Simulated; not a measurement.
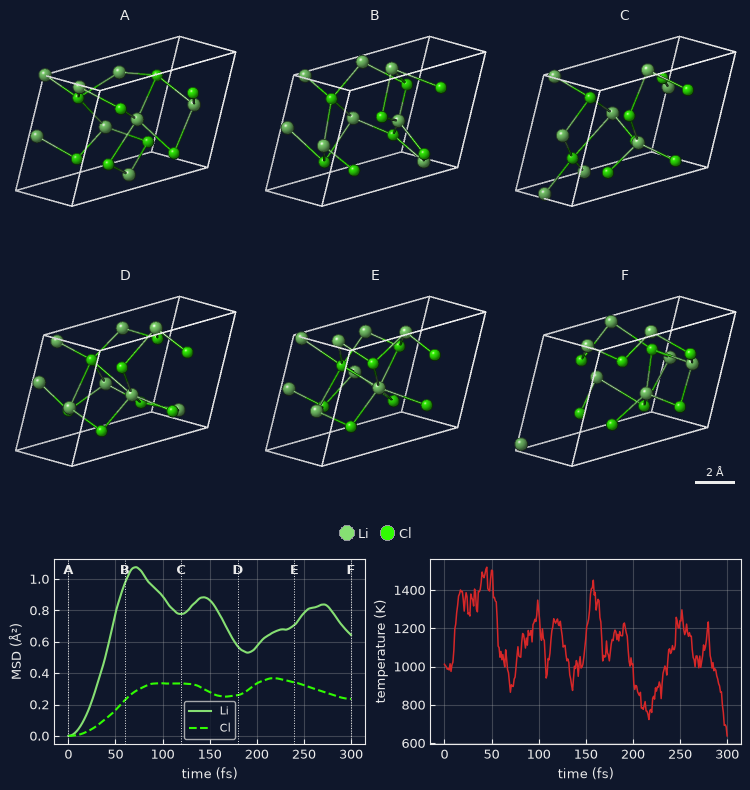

First-principles dynamics of a 16-atom cell of LiCl, 300 fs long. It starts from the last geometry of an earlier run, with fresh velocities. Frames (A at 0 fs, B at 60 fs, C at 120 fs, D at 180 fs, E at 240 fs, F at 300 fs) and the history of the run. Style: ball-and-stick. Shown: the reduced simulation cell, slightly off an axis. Atoms that leave the cell re-enter on the other side. Bonds to atoms that aren't drawn are left out. Lengths and directions refer to the drawn axes.

The calculation used DFT PBE, scalar-relativistic, plane waves, PAW. Settings: plane-wave cutoff 420 eV; k-point mesh 2 × 2 × 2; Fermi-Dirac smearing 0.16 eV; low-accuracy preset; volume 1.15 times that of the reference cell; Langevin thermostat (NVT); set temperature 1080 K; time step 1 fs; friction 0.01 per fs.

**What do the frames and curves show?**

Over the second half the temperature averages 1050 K (spread ±173 K). The potential energy in the second half lies on average 33.3 meV per atom below the first frame. Root-mean-square distances from the starting positions over the second half, with the common drift of all atoms taken out: Li 0.84 Å, Cl 0.55 Å. Against the typical shortest distance between atoms in the first frame, about 2.2 Å these are large excursions, but over 300 fs one can't yet tell strong vibration from the start of diffusion.

Limits of the set-up: the program's low-accuracy preset was used.

The run took about 10 core-minutes on a shared host.
